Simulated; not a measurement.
## A series of single points on AlN

System: AlN (2 atoms in the cell).
Method: DFT r2SCAN, scalar-relativistic, plane waves, PAW, no spin polarisation.

The 8 runs differ only in the geometry, by a strain of the cell at fixed fractional positions. Against run 4, the strain is εzz = η. The structure derives from a Materials Project entry.

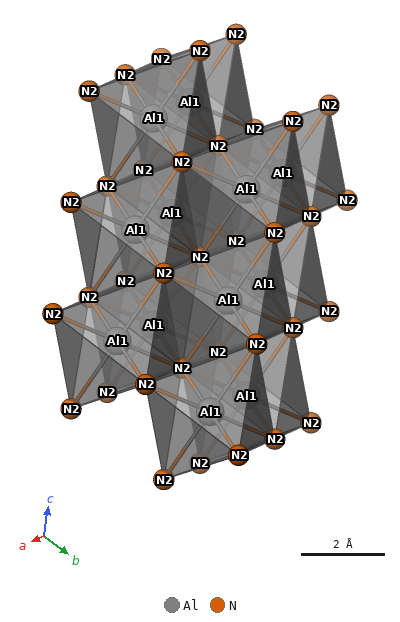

Figure 1. The structure of run 4 (polyhedral view of the reduced cell, repeated 2 × 2 × 2, seen slightly off an axis; polyhedra are completed across the faces of the cell; atoms are numbered from 1 in the order of the input).

**Input of run 4**
```yaml
crystal:
  lattice:
    - [0.0, 2.034518, 2.08538095]
    - [2.034518, 0.0, 2.08538095]
    - [2.034518, 2.034518, 0.0]
  atoms:
    - { symbol: Al, position: [0.5, 0.5, 0.5] }
    - { symbol: "N", position: [0.0, 0.0, 0.0] }
basis:
  ecutwfc: 500
kpoints:
  mp_grid: { grid: [10, 10, 10] }
hamiltonian:
  xc: r2scan
scf:
  occupations: { method: gaussian, width: 0.05 }
output:
  forces: true
  stress: true
  eigenvalues: true
```

Command:
```bash
dft run input.yaml --threads 1 --pin off --max-ram 2560MiB --backend cpu --events-out ev --progress --plain --runs-dir out
```

Run 3 differs from it as follows:
```diff
-    - [0.0, 2.034518, 2.08538095]
-    - [2.034518, 0.0, 2.08538095]
+    - [0.0, 2.034518, 1.98365505]
+    - [2.034518, 0.0, 1.98365505]
```

**Results, with one run withheld**

```tsv
run	strain parameter η (%)	free energy per atom, from the lowest run given (meV)	pressure (GPa)	gap on the mesh (eV)
1	−9.7561	46.48	20.56	5.22
2	−7.3171	3.52	9.69	5.42
3	−4.8780	?	?	?
4	0.0000	0.00	−11.76	4.86
5	2.4390	24.11	−16.27	4.48
6	4.8780	55.18	−19.86	4.15
7	6.0976	72.58	−21.37	4.00
8	7.3171	90.91	−22.71	3.86
```

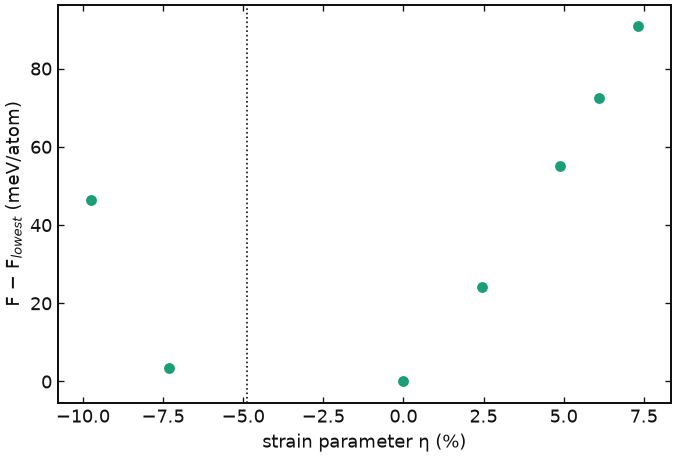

Figure 2. Free energy per atom of the runs given; the dotted line marks run 3.

What should run 3 give?

A cubic polynomial in the coordinate, fitted to the 7 runs given, misses them by at most 0.88 meV per atom. With x = η − 0.5226, it reads F = 3.7265 + 9.2569 x + 0.82627 x² − 0.046252 x³ (meV per atom). At run 3 it gives −14.88 meV per atom, and the run itself gives −14.63. The fit has its minimum at η = −3.6307 %. The gap on the mesh lies between 3.86 eV (run 8) and 5.42 eV (run 2); run 3 has 5.34 eV. These are gaps of this functional on this mesh, which can miss the band edges; they aren't the measured gap.

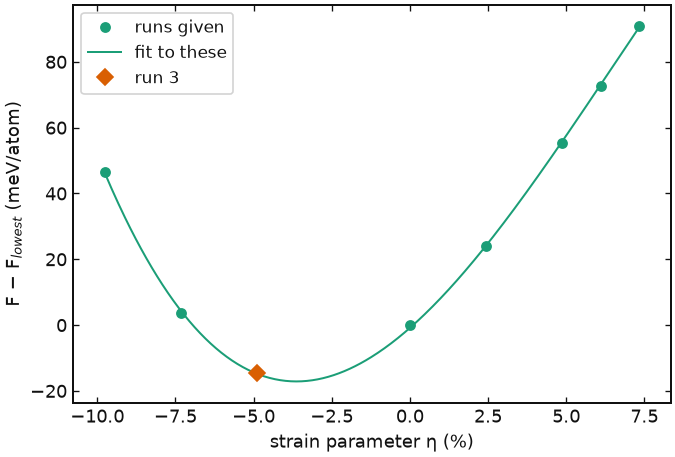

Figure 3. The fit and the withheld run.

**Output, shortened to warnings, some set-up lines, iterations and results (run 3)**
```
Basis set: ecut = 500 eV, 411 PW (Γ), exchange–correlation on 96×96×96 points (64 copies of the dense FFT grid, shifted against one another)
Symmetry: 16 space group operations
k-points: 102 of 1000
Initial density: superposition of atomic densities (neutral atoms: chi_scale 0, normalization atom), corrected by the library's trained network
[...]
SCF iter   1: F=—  HF=-928.008132 eV  |F-HF|=—  |Δ(HF+E_count)|=         —  Δρ=7.45e-3  dr2=9.16e-3  dr2_τ=1.69e-1  ethr=1.77e-3  ⟨swp⟩=4.8  Hψ=5753  notcnv=0
SCF iter   2: F=—  HF=-928.141485 eV  |F-HF|=—  |Δ(HF+E_count)|=   1.33e-1  Δρ=5.45e-3  dr2=3.01e-3  dr2_τ=9.36e-5  ethr=1.14e-4  ⟨swp⟩=2.6  Hψ=2518  notcnv=0
SCF iter   3: F=—  HF=-928.142001 eV  |F-HF|=—  |Δ(HF+E_count)|=   5.15e-4  Δρ=1.24e-3  dr2=2.65e-4  dr2_τ=1.03e-5  ethr=3.77e-5  ⟨swp⟩=2.0  Hψ=1594  notcnv=0
SCF iter   4: F=—  HF=-928.142017 eV  |F-HF|=—  |Δ(HF+E_count)|=   1.61e-5  Δρ=3.79e-4  dr2=2.58e-5  dr2_τ=3.50e-6  ethr=3.31e-6  ⟨swp⟩=2.0  Hψ=1218  notcnv=0
SCF iter   5: F=—  HF=-928.142015 eV  |F-HF|=—  |Δ(HF+E_count)|=   2.15e-6  Δρ=9.42e-5  dr2=1.57e-6  dr2_τ=2.41e-8  ethr=3.22e-7  ⟨swp⟩=2.3  Hψ=1187  notcnv=0
SCF iter   6: F=-928.142014 eV  HF=-928.142014 eV  |F-HF|=2.99e-8  |Δ(HF+E_count)|=   9.12e-8  Δρ=1.95e-5  dr2=6.68e-8  dr2_τ=7.75e-10  ethr=1.25e-9  ⟨swp⟩=3.0  Hψ=3912  …
SCF 1 converged in 6 iterations: F = -928.142014 eV  dr2 = 6.68e-8
SCF converged after 6 iterations
Free energy (F): -928.142014 eV
Harris-Foulkes:  -928.142014 eV  (|F-HF|=2.99e-8)
Internal energy: -928.142014 eV  (E = F + TS)
E sigma→0 (E₀):  -928.142014 eV
Fermi energy:    13.856483 eV
--- Per-component energies (eV) ---
  E_band       = 35.600402
  E_kinetic    = 164.495723
  E_local      = -169.528959  (includes V_loc(G=0)·N_el)
  E_nonlocal   = 53.095551
  E_hartree    = 62.824596
  E_xc         = -100.320557
  E_vxc        = -121.296274  (∫ρ·V_xc dr)
  E_paw        = -602.184992  (= ΣΔE_a)
  E_vpaw       = -23.271851  (= ΣTr[D̂ρ^β])
  E_aug_tail   = 0.000019  (compensation charges beyond the density's cutoff)
  E_vtau       = 6.460680  (kinetic-family band-sum trace: ∫τ·v_τ [+ j·A + Jᵃ·Aᵃ] dr)
  E_ewald      = -336.433722
  E_core_change = -0.089673  (= ΣΔE_core)
  E_smearing   = -0.000000  (= −TS)
  E_closure    = -0.000000  (closes the sum)
  Σ components = -928.142014   (vs F -928.142014, Δ=0.00e0)
--- Forces (eV/Å), atoms counted from 1 ---
  atom   1  Al     0.00000000     0.00000000    -0.00000000
  atom   2  N     -0.00000000     0.00000000     0.00000000
  max |Σ_I F_I| component: 1.58e-30 eV/Å
--- Stress (GPa, compression-positive) ---
       -1.629277       0.000000       0.000000
        0.000000      -1.629277      -0.000000
        0.000000      -0.000000       6.042886
  P = ⅓ Tr σ = 0.9281 GPa (9.281 kbar)
```

Run times: 8 timed runs behind this (r2SCAN single point; inputs of 2 atoms) took 2.2 to 2.8 s of wall time each (median 2.4 s), on one thread of Arm Neoverse V2. The hosts were shared, so the times are rough. The program was a development build.
